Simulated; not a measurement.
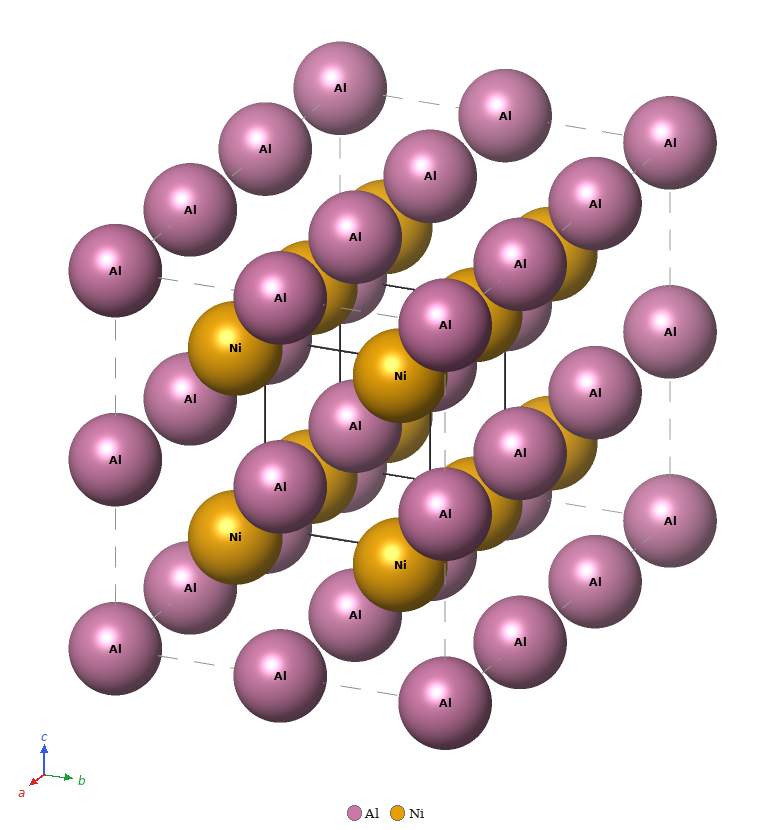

Shown here is a spheres-only view of the crystal, taken from a general direction. A 3×2×2 array of cells is drawn; the unit cell has the solid edges.

AlNi, a = 2.75 Å, b = 2.75 Å, c = 3.10 Å, α = 90.00°, β = 90.00°, γ = 90.43°.

Results below were computed with DFT r2SCAN, scalar-relativistic, plane waves, PAW; the settings were plane-wave cutoff 500 eV, k-points on an 18×18×16 grid, Gaussian smearing of 0.15 eV, no spin polarisation (a spin-restricted run, not always the ground state).

> Predict the gap.

No gap: in this calculation bands cross the Fermi level.

> State the hydrostatic pressure.

The computed pressure is 0.7 GPa (compressed: it would expand). The stress isn't hydrostatic: its largest component is 3.8 GPa in size.

Source of the structure: a structure listed in the Materials Project. Earlier steps of the study may have refined or changed the cell and positions. A calculation with the program used it as input.

Run time: a run of the r2SCAN single point behind this (2 atoms in its input) needed 91 s (wall time) on one thread of Intel Xeon at 2.5 GHz (Skylake/Cascade Lake), with a peak memory of 0.67 GiB. The host was shared, so the time is rough. The program was a development build.
